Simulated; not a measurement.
Read the following structure.

```
CELL_PARAMETERS angstrom
4.23744 0.00000 0.00000
0.00000 4.23744 0.00000
0.00000 0.00000 4.23744
ATOMIC_POSITIONS crystal
Tl 0.00000 0.00000 0.00000
I 0.50000 0.50000 0.50000
```

Q: Summarise the structure in words.

A: The stoichiometry is TlI. The atoms follow space group Pm-3m (No. 221); the Bravais lattice is primitive cubic. Prototype: caesium chloride (CsCl, B2) type. The cell comprises 1 formula unit: 1 Tl, 1 I. Taking every contact within bonding distance, one finds Tl 8 and I 8.

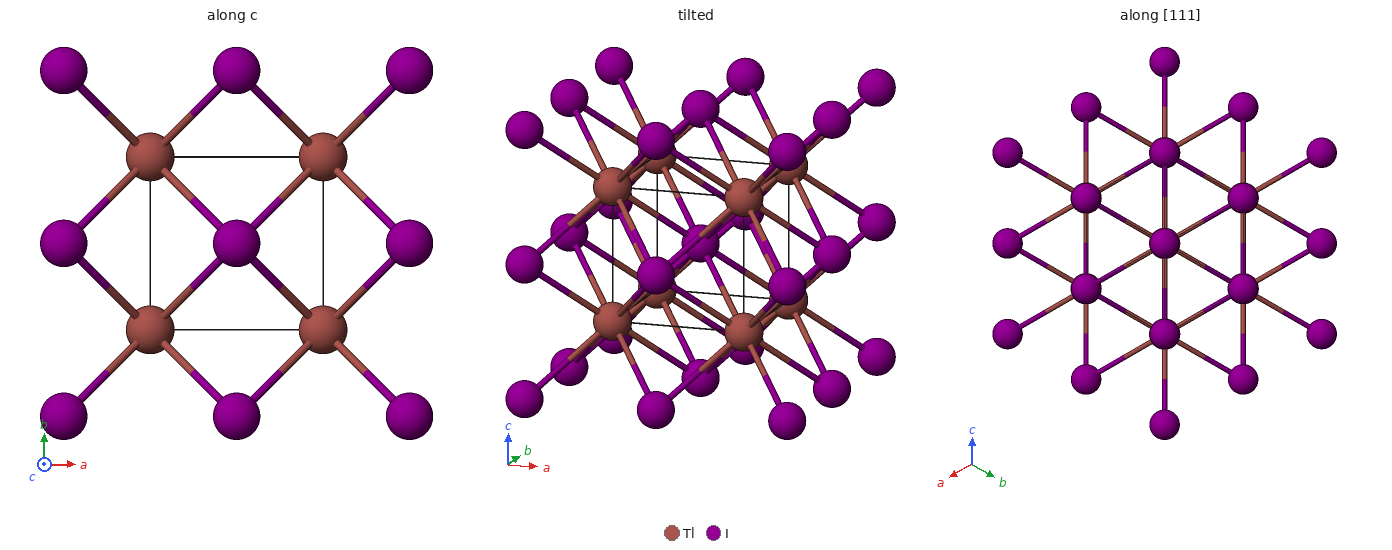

Shown here is a ball-and-stick view of the crystal, taken along the c axis, slightly off an axis and along [111]. Lines trace the edges of the conventional unit cell. Some neighbours outside the box are added. Colours: thallium brown, iodine pink.

It goes back to a structure based on an entry of the Crystallography Open Database. The cell was then strained or its atoms displaced on purpose. A calculation with the program used it as input.

The PBE+D3(BJ) single point behind this (2 atoms in its input) needed 1.9 s (wall time) on one thread of Arm Neoverse V1, with a peak memory of 0.32 GiB. The host was shared with other jobs. The program was a development build.
